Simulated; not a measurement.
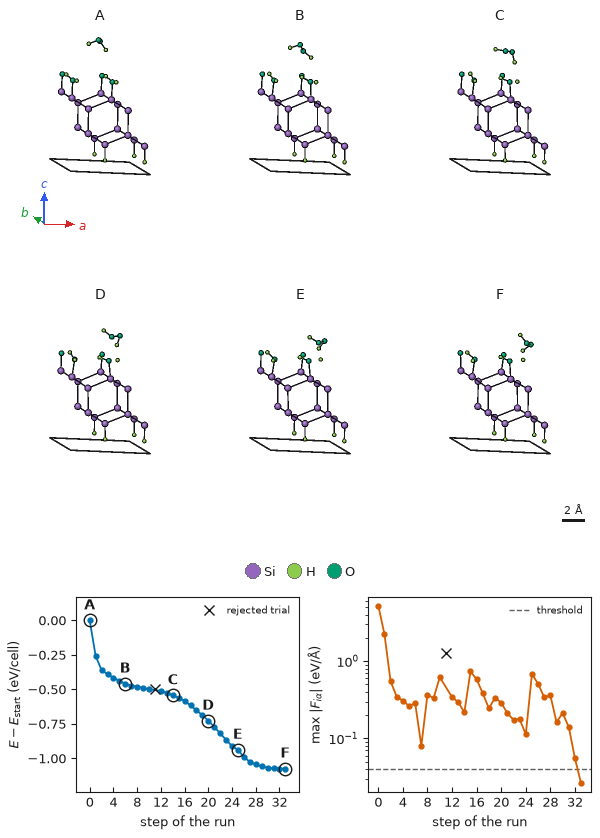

Frames of a constrained relaxation of a slab of composition Si$_{8}$H$_{5}$O$_{3}$ (cut from the Fd-3m phase), marked on the history of the run. A ball-and-stick model of the cell of the calculation, outlined in the plane, without the vacuum (origin shifted), seen slightly off an axis.

Case: 1 H2O2 a cell, tilted, over a top H site. The slab is the (1 1 1) face of Si with H2O2 on it. 8 atoms are held fixed.

Theory: DFT PBE+D3(BJ), scalar-relativistic, plane waves, PAW. Set-up: plane-wave cutoff 420 eV; k-point mesh 3 × 3 × 1; occupations gaussian; smearing width 0.05 eV; no spin polarisation; dipole correction; atoms relaxed in a fixed cell; force threshold 0.04 eV/Å; at most 100 steps.

**What happens along the run?**

The energy falls by 1.073 eV per cell of the calculation in 32 accepted moves (33 points after the start). The largest force component left free by the constraints goes from 5.2 to 0.026 eV/Å. The line search rejected the trial step at point 11 of the run, counted from 0. The atom that moves furthest is an O atom (3.72 Å at 55° to the normal (−c side)). By element the largest moves are O 3.72 Å, H 3.19 Å, Si 0.09 Å. The lattice vectors keep their values. Among the contacts that change: O–O 1.317 → 1.460 Å, Si–Si 2.344 → 2.380 Å, Si–Si 2.344 → 2.314 Å, O–Si 1.688 → 1.713 Å. Among the angles between lasting bonds that change: Si–Si–O 111.4° → 105.7°, Si–O–H 114.0° → 119.3°, Si–Si–O 105.3° → 110.1°. The run took 5.9 min on 4 threads of AMD EPYC 9R45 96-Core Processor (Zen 5) (shared host), peak memory 2.7 GiB. From step 0 to 6: an O atom moves most (0.96 Å), energy −0.458 eV per cell of the calculation. From step 6 to 14: an O atom moves most (0.85 Å), energy −84.9 meV per cell of the calculation. From step 14 to 20: an O atom moves most (1.06 Å), energy −0.184 eV per cell of the calculation. From step 20 to 25: an H atom moves most (0.97 Å), energy −0.211 eV per cell of the calculation. From step 25 to 33: an H atom moves most (1.05 Å), energy −0.136 eV per cell of the calculation.

| step | E − E(0), meV/atom | largest force component, eV/Å | note |
| --- | --- | --- | --- |
| 0 | 0.00 | 5.2071 |  |
| 1 | -8.05 | 2.2322 |  |
| 2 | -11.26 | 0.5490 |  |
| 3 | -12.17 | 0.3458 |  |
| 4 | -12.97 | 0.3081 |  |
| 5 | -13.67 | 0.2628 |  |
| 6 | -14.30 | 0.2859 |  |
| 7 | -14.77 | 0.0804 |  |
| 8 | -14.97 | 0.3685 |  |
| 9 | -15.26 | 0.3323 |  |
| 10 | -15.58 | 0.6196 |  |
| 11 | -15.42 | 1.2600 | rejected |
| 12 | -15.94 | 0.3426 |  |
| 14 | -16.95 | 0.2169 |  |
| 15 | -17.49 | 0.7357 |  |
| 16 | -18.24 | 0.5814 |  |
| 17 | -19.24 | 0.3822 |  |
| 18 | -20.35 | 0.2455 |  |
| 20 | -22.71 | 0.2901 |  |
| 21 | -24.10 | 0.2123 |  |
| 22 | -25.57 | 0.1745 |  |
| 23 | -27.03 | 0.1781 |  |
| 25 | -29.29 | 0.6808 |  |
| 26 | -30.91 | 0.5074 |  |
| 27 | -32.03 | 0.3408 |  |
| 28 | -32.58 | 0.3597 |  |
| 29 | -33.05 | 0.1631 |  |
| 31 | -33.47 | 0.1402 |  |
| 32 | -33.53 | 0.0552 |  |
| 33 | -33.55 | 0.0263 |  |

Limits of the set-up: the periodic images lie only 7.7 Å apart, so the values are limited by the cell's size.
